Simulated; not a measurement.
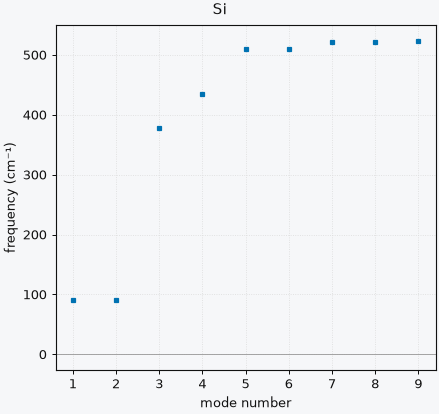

Caption: Zone-centre optical phonon frequencies (the three acoustic modes are left out) for Si, space group P6_3/mmc (No. 194).

No frequency is imaginary, so the structure is stable to these displacements (zone-boundary modes weren't tested here). The highest mode lies at 523.3 cm⁻¹. The optical modes lie at 90.7 (×2), 377.3, 435.2, 509.1 (×2), 522.3 (×2), 523.3 cm⁻¹.

Calculation: harmonic phonon frequencies at the zone centre with atoms at rest in the given cell, without the long-range term of polar modes, the three translations left out, imaginary frequencies are negative; plane waves with PAW datasets, Γ-centred k mesh. Level: PBE, no spin polarisation.

wave cutoff 420 eV; k mesh 12×12×6; occupations fixed; pressure 5 GPa; phonon method linear response.

Starting cell:
```
CELL_PARAMETERS angstrom
3.78583 0.00000 0.00000
-1.89291 3.27862 0.00000
0.00000 0.00000 6.26358
ATOMIC_POSITIONS crystal
Si 0.33333 0.66667 0.06313
Si 0.66667 0.33333 0.56313
Si 0.33333 0.66667 0.43687
Si 0.66667 0.33333 0.93687
```

Keep in mind: a crossing between the sampled k points may be missed; response not fully shown to be converged on the k mesh; gap may have closed between mesh points.

Input of the run:
```
crystal:
  lattice:
    - [3.7858288207, 0.0, 0.0]
    - [-1.8929144104, 3.2786239331, 0.0]
    - [0.0, 0.0, 6.2635816136]
  atoms:
    - { symbol: Si, position: [0.3333333333, 0.6666666667, 0.0631346866] }
    - { symbol: Si, position: [0.6666666667, 0.3333333333, 0.5631346866] }
    - { symbol: Si, position: [0.3333333333, 0.6666666667, 0.4368653134] }
    - { symbol: Si, position: [0.6666666667, 0.3333333333, 0.9368653134] }
basis:
  ecutwfc: 420
kpoints:
  mp_grid: { grid: [12, 12, 6] }
hamiltonian:
  xc: pbe
scf:
  occupations: { method: fixed }
output:
  eigenvalues: true
phonons:
  method: dfpt
  dielectric: true
  rigid_motions: translations
  eigenvectors: true
```

Command:
```bash
dft run input.yaml --threads 1 --pin off --max-ram 3072MiB --backend cpu --events-out ev --progress --plain --runs-dir out
```

Run time: the PBE phonon run behind this took 3 min of wall time on one thread of Intel Xeon Platinum 8259CL (Skylake/Cascade Lake), with a peak memory of 1.3 GiB. The host was shared, and the program was a development build.
